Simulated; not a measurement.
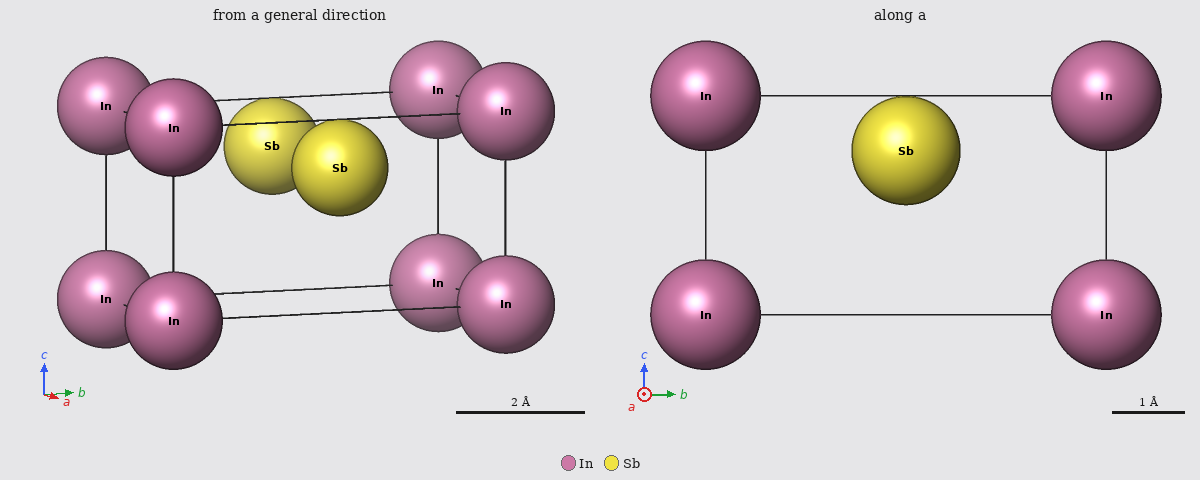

The figure gives a spheres-only picture of the atoms, viewed from a general direction and along the a axis. The lines enclose the conventional unit cell; boundary atoms appear with their images.

Lattice parameters: a = 2.919 Å, b = 5.618 Å, c = 3.066 Å, α = 90.00°, β = 90.00°, γ = 90.00°.

Question: What ratio of elements does the structure have?

Answer: InSb. The cell holds 1 In, 1 Sb, counting shared atoms by their share.

Question: Which space group does it belong to?

Answer: Pmm2 (No. 25), with In on 1a and Sb on 1b.

The model was built from a structure as deposited in the Crystallography Open Database. Earlier steps of the study may have refined or changed the cell and positions. It went into a calculation with the program.

At this level of theory the cell isn't at rest (compressed, at 8 GPa), so its distances can differ from those at equilibrium, the more so the softer the solid.

The run behind this (2 atoms in its input) took 5 s of wall time on 2 threads of Intel Xeon Platinum 8488C (Sapphire Rapids), with a peak memory of 0.57 GiB. The host was shared, so the time is rough. The program was a development build.
